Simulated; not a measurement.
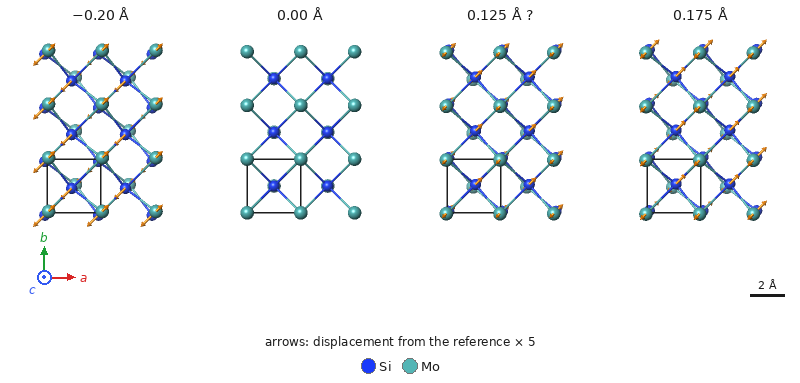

Energy scan for solid Si2Mo (I4/mmm), in which a normal mode at the zone centre (one arbitrary combination within a set of 2 degenerate modes) is frozen in with the cell fixed, the amplitude being the largest displacement of an atom. The picture is a ball-and-stick view of the conventional cell (2 times the calculation's cell), repeated 2 × 3 × 1 with one cell outlined, seen along the c axis. Orange arrows: displacements from the reference. Lengths and directions refer to the drawn axes.

These are results of DFT PBE, scalar-relativistic, plane waves, PAW, not measurements. (plane-wave cutoff 420 eV; k-point mesh 20 × 20 × 20; occupations gaussian; smearing width 0.15 eV; no spin polarisation). Energies (free energies at the smearing named) are counted from the relaxed crystal.

| largest displacement (Å) | ΔE (meV/cell) |
| --- | --- |
| −0.200 | 530 |
| −0.100 | 121 |
| 0.000 | 0 |
| 0.025 | 7 |
| 0.050 | 29 |
| 0.075 | 67 |
| 0.125 | ? |
| 0.150 | 282 |
| 0.175 | 394 |

**Estimate the missing energy from the other rows, and compare with the calculation.**

A straight line between the two neighbours gives 210 meV/cell. A cubic through the four nearest rows (0.050, 0.075, 0.150, 0.175) gives, with Lagrange weights, (−0.2000)(29) + (0.5000)(67) + (1.0000)(282) + (−0.3000)(394) = 192 meV/cell. The calculation gives 192 meV/cell, so the cubic is right to the digits shown and the straight line 18 meV/cell too high, as the curve bends upwards here.

The whole profile:

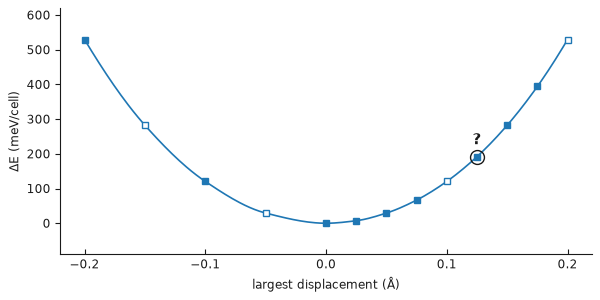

Wall time of the runs, where recorded: PBE single point (9 runs, 3 atoms), 17 to 47 s each on 1 to 2 threads; PBE phonon run, 2.9 min on 2 threads. They ran on Arm Neoverse V1 or Arm Neoverse V2. Launch command of the longest: `dft run input.yaml --threads 2 --pin off --max-ram 5120MiB --backend cpu --events-out ev --progress --plain --runs-dir out`. This isn't a like-for-like benchmark. The hosts were shared with other jobs. The program was a development build.
